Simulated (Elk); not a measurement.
## Density-of-states calculation of Sn₂Pt (part 2 of 2)

Continued. System: Sn₂Pt (3 atoms in the cell). Method: DFT, PBEsol, all-electron APW+lo, core hole, Dirac cores, scalar-relativistic bands, no spin polarisation (Elk 11.2.3 (patched build)); R·Gmax 7, 7×7×7 k-mesh. The structure derives from an entry of the Crystallography Open Database. It belongs to a series of runs on one base structure; here: hole of 0.5 electron in 3p3/2 of atom 1 (Sn).

Geometry of the input (Å; fractional positions):
```
0.0000  3.2125  3.2125
3.2125  0.0000  3.2125
3.2125  3.2125  0.0000
Sn 0.2500  0.2500  0.2500
Sn 0.7500  0.7500  0.7500
Pt 0.0000  0.0000  0.0000
```

**INFO.OUT, continued**
```
Energies :
 Fermi                       :     0.20580338098189
 sum of occupied eigenvalues :     -18806.633009495
 electron kinetic            :      34081.822981914
 core electron kinetic       :      32779.856436955
 Coulomb                     :     -64188.768918991
 Coulomb potential           :     -52005.885666344
 nuclear-nuclear             :     -2832.3325558431
 electron-nuclear            :     -70769.447300359
 Hartree                     :      9413.0109372108
 Madelung                    :     -38185.826085819
 xc potential                :     -882.57032506449
 exchange                    :     -664.52866645015
 correlation                 :     -11.475904678833
 electron entropic           :    -0.13385510090405E-02
 total energy                :     -30782.951846757

Charges :
 core                        :    107.5000000
 valence                     :    70.50000000
 interstitial                :    6.155274297
 muffin-tins (core leakage)
  species : 1 (Sn_h1)
   atom 1                    :    47.54373706     (  0.1855606958E-03)
  species : 2 (Sn)
   atom 1                    :    47.68695840     (  0.2282949986E-03)
  species : 3 (Pt)
   atom 1                    :    76.61403024     (  0.5537064214E-03)
 total in muffin-tins        :    171.8447257
 total calculated charge     :    177.9985502
 total charge                :    178.0000000
 error                       :   0.1449752140E-02

RMS change in Kohn-Sham potential (target) :   0.1724611970     (  0.1000000000E-05)
Absolute change in total energy (target)   :   0.6063669296     (  0.1000000000E-04)

[... loops left out ...]

┌──────────────────┐
│ Loop number : 15 │
└──────────────────┘

Energies :
 Fermi                       :     0.32142333558964
 sum of occupied eigenvalues :     -18792.770068028
 electron kinetic            :      34092.749402748
 core electron kinetic       :      32781.502527260
 Coulomb                     :     -64197.870632201
 Coulomb potential           :     -51995.179963528
 nuclear-nuclear             :     -2832.3325558431
 electron-nuclear            :     -70798.662253466
 Hartree                     :      9433.1241771080
 Madelung                    :     -38200.280650437
 xc potential                :     -890.33950724696
 exchange                    :     -665.03472301647
 correlation                 :     -11.481172370289
 electron entropic           :    -0.17680848623824E-02
 total energy                :     -30781.638892926

Charges :
 core                        :    107.5000000
 valence                     :    70.50000000
 interstitial                :    5.913296258
 muffin-tins (core leakage)
  species : 1 (Sn_h1)
   atom 1                    :    47.52117693     (  0.1795450167E-03)
  species : 2 (Sn)
   atom 1                    :    47.66817399     (  0.2206142328E-03)
  species : 3 (Pt)
   atom 1                    :    76.89735282     (  0.5036673148E-03)
 total in muffin-tins        :    172.0867037
 total calculated charge     :    177.9986600
 total charge                :    178.0000000
 error                       :   0.1339989498E-02

RMS change in Kohn-Sham potential (target) :   0.2218969752E-06 (  0.1000000000E-05)
Absolute change in total energy (target)   :   0.1614356734E-05 (  0.1000000000E-04)

Convergence targets achieved

┌──────────────────┐
│ Loop number : 16 │
└──────────────────┘

Energies :
 Fermi                       :     0.32142332403770
 sum of occupied eigenvalues :     -18792.770071667
 electron kinetic            :      34092.749408853
 core electron kinetic       :      32781.502532890
 Coulomb                     :     -64197.870641235
 Coulomb potential           :     -51995.179964059
 nuclear-nuclear             :     -2832.3325558431
 electron-nuclear            :     -70798.662271510
 Hartree                     :      9433.1241861178
 Madelung                    :     -38200.280659206
 xc potential                :     -890.33951646154
 exchange                    :     -665.03472323561
 correlation                 :     -11.481172374032
 electron entropic           :    -0.17680867953756E-02
 total energy                :     -30781.638896079

Charges :
 core                        :    107.5000000
 valence                     :    70.50000000
 interstitial                :    5.913296205
 muffin-tins (core leakage)
  species : 1 (Sn_h1)
   atom 1                    :    47.52117708     (  0.1795450231E-03)
  species : 2 (Sn)
   atom 1                    :    47.66817416     (  0.2206142448E-03)
  species : 3 (Pt)
   atom 1                    :    76.89735256     (  0.5036671556E-03)
 total in muffin-tins        :    172.0867038
 total calculated charge     :    177.9986600
 total charge                :    178.0000000
 error                       :   0.1339989483E-02

┌──────────────────────────────┐
│ Self-consistent loop stopped │
└──────────────────────────────┘

Warning : core states of species 1 leak from the muffin-tin :   0.1795450231E-03

Warning : core states of species 2 leak from the muffin-tin :   0.2206142448E-03

Warning : core states of species 3 leak from the muffin-tin :   0.5036671556E-03

Wrote STATE.OUT
```

**File EVALCORE.OUT**
```
Species :    1 (Sn_h1), atom :    1
 n =  1, l =  0, k =  1 :   -1065.439418
 n =  2, l =  0, k =  1 :   -161.0123957
 n =  2, l =  1, k =  1 :   -150.4637503
 n =  2, l =  1, k =  2 :   -141.9872398
 n =  3, l =  0, k =  1 :   -31.08188234
 n =  3, l =  1, k =  1 :   -26.79730139
 n =  3, l =  1, k =  2 :   -25.23842062
 n =  3, l =  2, k =  2 :   -17.66700475
 n =  3, l =  2, k =  3 :   -17.34412144
 n =  4, l =  0, k =  1 :   -4.640720802

Species :    2 (Sn), atom :    1
 n =  1, l =  0, k =  1 :   -1064.539826
 n =  2, l =  0, k =  1 :   -160.2703725
 n =  2, l =  1, k =  1 :   -149.6967040
 n =  2, l =  1, k =  2 :   -141.2272055
 n =  3, l =  0, k =  1 :   -30.53645396
 n =  3, l =  1, k =  1 :   -26.24078722
 n =  3, l =  1, k =  2 :   -24.69422736
 n =  3, l =  2, k =  2 :   -17.09587842
 n =  3, l =  2, k =  3 :   -16.77648357
 n =  4, l =  0, k =  1 :   -4.435101734

Species :    3 (Pt), atom :    1
 n =  1, l =  0, k =  1 :   -2876.628663
 n =  2, l =  0, k =  1 :   -504.6479965
 n =  2, l =  1, k =  1 :   -483.6376973
 n =  2, l =  1, k =  2 :   -420.1230367
 n =  3, l =  0, k =  1 :   -118.2160153
 n =  3, l =  1, k =  1 :   -108.7948868
 n =  3, l =  1, k =  2 :   -94.83309417
 n =  3, l =  2, k =  2 :   -79.15899506
 n =  3, l =  2, k =  3 :   -76.14913832
 n =  4, l =  0, k =  1 :   -25.07078542
 n =  4, l =  1, k =  1 :   -21.07674193
 n =  4, l =  1, k =  2 :   -17.74784152
 n =  4, l =  2, k =  2 :   -11.21025810
 n =  4, l =  2, k =  3 :   -10.59119877
 n =  5, l =  0, k =  1 :   -3.321101227
```

**File LINENGY.OUT**
```
Species : 1 (Sn_h1), atom : 1
 APW functions :
  l = 0, energy derivative = 0 :   0.1500000000
  l = 1, energy derivative = 0 :   0.1500000000
  l = 2, energy derivative = 0 :   0.1500000000
  l = 3, energy derivative = 0 :   0.1500000000
  l = 4, energy derivative = 0 :   0.1500000000
  l = 5, energy derivative = 0 :   0.1500000000
  l = 6, energy derivative = 0 :   0.1500000000
  l = 7, energy derivative = 0 :   0.1500000000
  l = 8, energy derivative = 0 :   0.1500000000
 local-orbital functions :
  l.o. = 1, l = 0, energy derivative = 0 :   0.1500000000
  l.o. = 1, l = 0, energy derivative = 1 :   0.1500000000
  l.o. = 2, l = 1, energy derivative = 0 :   0.1500000000
  l.o. = 2, l = 1, energy derivative = 1 :   0.1500000000
  l.o. = 3, l = 2, energy derivative = 0 :   0.1500000000
  l.o. = 3, l = 2, energy derivative = 1 :   0.1500000000
  l.o. = 4, l = 1, energy derivative = 0 :   0.1500000000
  l.o. = 4, l = 1, energy derivative = 0 :   -2.999323154
  l.o. = 5, l = 2, energy derivative = 0 :   0.1500000000
  l.o. = 5, l = 2, energy derivative = 0 :  -0.6154676794

Species : 2 (Sn), atom : 1
 APW functions :
  l = 0, energy derivative = 0 :   0.1500000000
  l = 1, energy derivative = 0 :   0.1500000000
  l = 2, energy derivative = 0 :   0.1500000000
  l = 3, energy derivative = 0 :   0.1500000000
  l = 4, energy derivative = 0 :   0.1500000000
  l = 5, energy derivative = 0 :   0.1500000000
  l = 6, energy derivative = 0 :   0.1500000000
  l = 7, energy derivative = 0 :   0.1500000000
  l = 8, energy derivative = 0 :   0.1500000000
 local-orbital functions :
  l.o. = 1, l = 0, energy derivative = 0 :   0.1500000000
  l.o. = 1, l = 0, energy derivative = 1 :   0.1500000000
  l.o. = 2, l = 1, energy derivative = 0 :   0.1500000000
  l.o. = 2, l = 1, energy derivative = 1 :   0.1500000000
  l.o. = 3, l = 2, energy derivative = 0 :   0.1500000000
  l.o. = 3, l = 2, energy derivative = 1 :   0.1500000000
  l.o. = 4, l = 1, energy derivative = 0 :   0.1500000000
  l.o. = 4, l = 1, energy derivative = 0 :   -2.811965322
  l.o. = 5, l = 2, energy derivative = 0 :   0.1500000000
  l.o. = 5, l = 2, energy derivative = 0 :  -0.4673703430

Species : 3 (Pt), atom : 1
 APW functions :
  l = 0, energy derivative = 0 :   0.1500000000
  l = 1, energy derivative = 0 :   0.1500000000
  l = 2, energy derivative = 0 :   0.1500000000
  l = 3, energy derivative = 0 :   0.1500000000
  l = 4, energy derivative = 0 :   0.1500000000
  l = 5, energy derivative = 0 :   0.1500000000
  l = 6, energy derivative = 0 :   0.1500000000
  l = 7, energy derivative = 0 :   0.1500000000
  l = 8, energy derivative = 0 :   0.1500000000
 local-orbital functions :
  l.o. = 1, l = 0, energy derivative = 0 :   0.1500000000
  l.o. = 1, l = 0, energy derivative = 1 :   0.1500000000
  l.o. = 2, l = 1, energy derivative = 0 :   0.1500000000
  l.o. = 2, l = 1, energy derivative = 1 :   0.1500000000
  l.o. = 3, l = 2, energy derivative = 0 :   0.1500000000
  l.o. = 3, l = 2, energy derivative = 1 :   0.1500000000
  l.o. = 4, l = 3, energy derivative = 0 :   0.1500000000
  l.o. = 4, l = 3, energy derivative = 1 :   0.1500000000
  l.o. = 5, l = 3, energy derivative = 0 :   0.1500000000
  l.o. = 5, l = 3, energy derivative = 0 :   -2.163029717
  l.o. = 6, l = 1, energy derivative = 0 :   0.1500000000
  l.o. = 6, l = 1, energy derivative = 0 :   -1.635198908
  l.o. = 7, l = 2, energy derivative = 0 :   0.1500000000
  l.o. = 7, l = 2, energy derivative = 0 :   0.2465389228
  l.o. = 8, l = 3, energy derivative = 0 :   0.1500000000
  l.o. = 8, l = 3, energy derivative = 1 :   0.1500000000
  l.o. = 8, l = 3, energy derivative = 2 :   0.1500000000
```

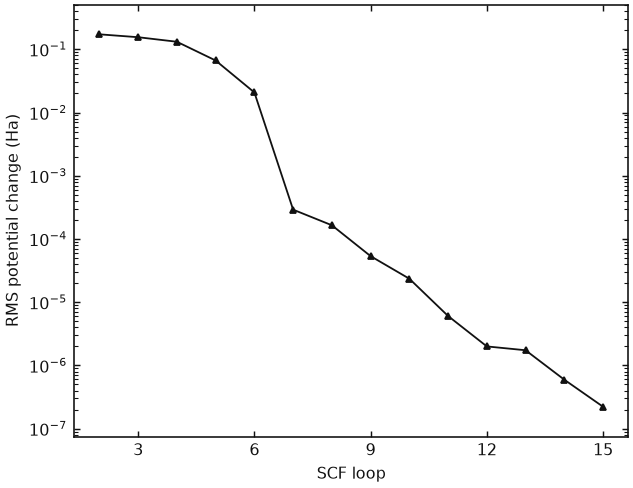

Convergence of the self-consistent field: RMS potential change against the SCF loop. The residual falls at every step.

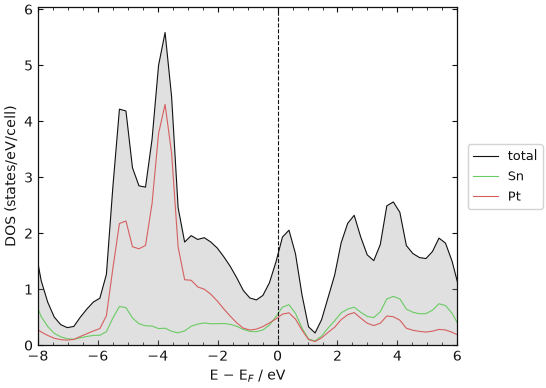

Density of states (resolved by atom and angular momentum inside the muffin-tin spheres), with energies from the Fermi level.

**Summary**

| quantity | value |
| --- | --- |
| outcome | converged |
| space group (tolerance 0.01 Å) | Fm-3m (225) |
| total energy | −30781.638896 hartree |
| Fermi energy | 0.321423 hartree |
| wall time | 49 s |
| peak memory | 0.08 GiB |

**Remarks**

The program warns: core states of species 1 leak from the muffin-tin; core states of species 2 leak from the muffin-tin; core states of species 3 leak from the muffin-tin. Spin–orbit coupling is left out, which matters for Pt.

Hardware: one thread of Arm Neoverse V1. The host was shared with other jobs.
